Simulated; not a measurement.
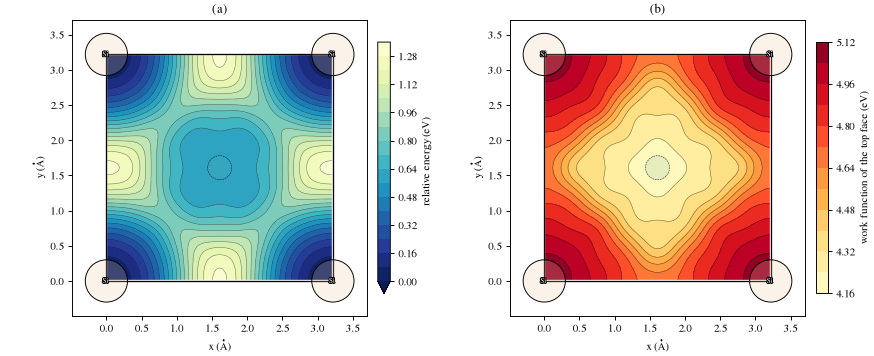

H on a Si₂Mo(001) slab cut from the I4/mmm phase, its upper half relaxed before the scan (6 atoms of substrate and one adsorbate in a 1 × 1 cell). 
- H is moved over the surface cell; relaxed at each place: the height of the adsorbate's atoms; substrate rigid; the origin of the map has the adsorbate above Si6.
- Places are given modulo a cell vector. The map is drawn in real space over the plane of the surface.
- The grid has 8 × 8 points; 15 points were computed and 49 follow by symmetry.
- All energies are given in eV relative to the lowest grid point.
- With one adsorbate in each 1 × 1 cell, its nearest image is 3.2 Å away, so neighbouring adsorbates interact.
- Method: DFT PBE, scalar-relativistic, plane waves, PAW. Settings: cutoff 420 eV, k-mesh 8×8×1, gaussian smearing 0.1 eV, no spin polarisation.

Panel (a) is the energy; panel (b) is the computed work function of the top face, in eV.

In the figure: filled contours, labelled circles for the atoms of the top layer and small ones for the second layer, the outline of one cell of the plane. Between grid points the surface is interpolated.

How does the work function of the top face vary over the map, and what is it at the lowest grid point?

Answer. It runs from 4.18 eV at a fourfold hollow over a second-layer Mo atom, (4/8, 4/8) of the cell vectors to 5.08 eV at the top site over a surface Si atom, (0/8, 0/8) of the cell vectors. At the lowest grid point, the top site over a surface Si atom, (0/8, 0/8) of the cell vectors, it is 5.08 eV.

PAW datasets: the set soft_1.

Run time: the run behind this (7 atoms in its input) took 30 min (wall time) on one thread of Arm Neoverse N1. Launch command: `dft run input.yaml --threads 1 --pin off --max-ram 3072MiB --backend cpu --events-out ev --progress --plain --runs-dir out`. The host was shared with other jobs. The program was a development build.
